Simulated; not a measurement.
Structure data:

```
Zn Se
1.0
     4.00032    0.00000    0.00000
    -2.00016    3.46438    0.00000
     0.00000    0.00000    6.56991
Zn Se
2 2
Direct
  0.66667 0.33333 0.00313
  0.33333 0.66667 0.50313
  0.66667 0.33333 0.37718
  0.33333 0.66667 0.87718
```

> Characterise the structure given above.

This is ZnSe. The lattice is primitive hexagonal and the space group P6_3mc (No. 186). Structure type: wurtzite. Cell content: 2 Zn, 2 Se, that is 2 formula units. The Zn atoms are each bonded to four Se in a tetrahedral arrangement at 2.45 Å. The coordination shell of Se holds four Zn in a tetrahedral arrangement at 2.45 Å. The bonds build a three-dimensional framework.

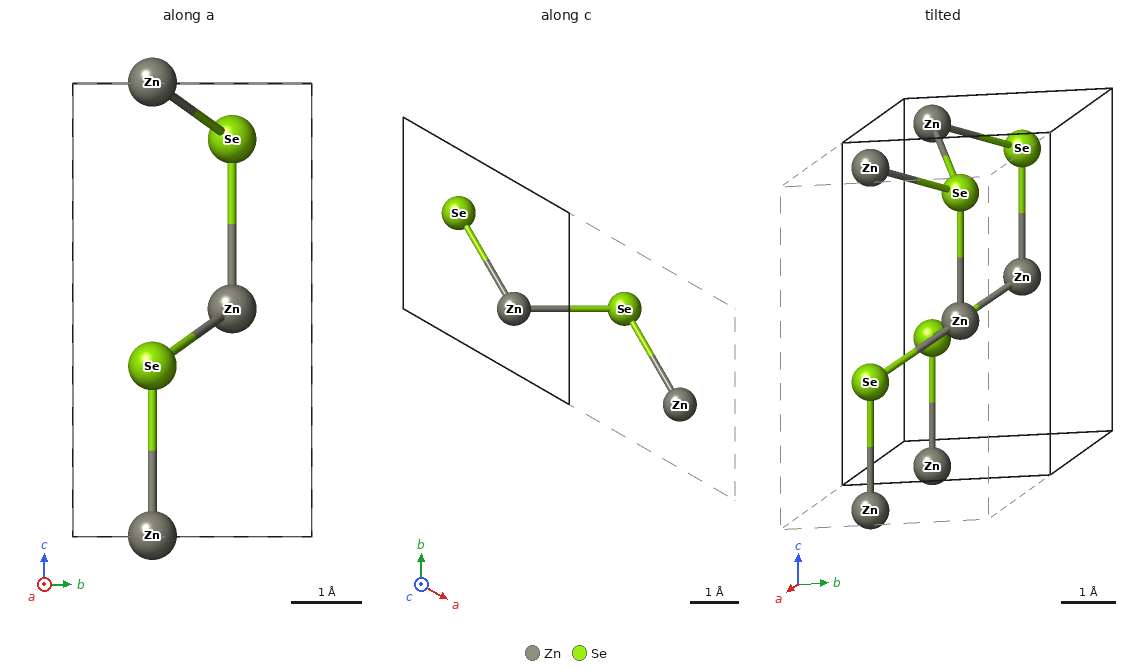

Crystal structure, ball-and-stick style, seen along the a axis, along the c axis and slightly off an axis. The drawing covers 2×1×1 cells, and the solid lines enclose one conventional unit cell.

Provenance: a structure listed in the Materials Project, with elements exchanged, so it need not be a known form of the compound. A relaxation with DFT r2SCAN, scalar-relativistic, plane waves, PAW gave the geometry drawn.

The r2SCAN cell relaxation behind this (12 atoms in its input) took 3.8 min of wall time on 2 threads of Intel Xeon at 2.5 GHz (Skylake/Cascade Lake), with a peak memory of 1.5 GiB. Launch command: `dft run input.yaml --threads 2 --pin off --max-ram 5120MiB --backend cpu --events-out ev --progress --plain --runs-dir out`. The host was shared, and the program was a development build.
